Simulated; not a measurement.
VF2: space group P4_2/mnm (No. 136), a = 4.715 Å, b = 4.715 Å, c = 3.248 Å, α = 90.00°, β = 90.00°, γ = 90.00°. Origin: the end point of a relaxation at fixed volume with DFT PBE+U, scalar-relativistic, plane waves, PAW. Forms under 0.4 % of the area are left out.

### Which faces does the BFDH rule predict for this crystal?

The forms computed, by share of the surface:

```csv
form,faces,d (Å),share of area (%)
{110},4,3.334,56.3
{101},8,2.675,43.7
```

The crystal is roughly equant (blocky). Widths along a, b and c stand as 1.00 : 1.00 : 1.07.

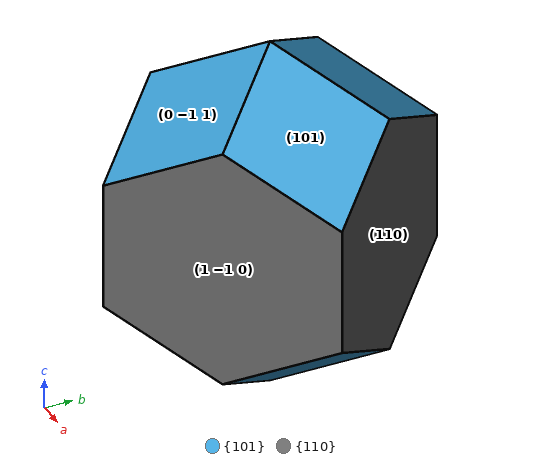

The computed shape, faces indexed. The rule is geometric and ignores bonding and growth conditions.

Cost: the PBE+U fixed-volume relaxation behind this (6 atoms in its input) needed 80 s (wall time) on one thread of Arm Neoverse V2. The host was shared, and the program was a development build.
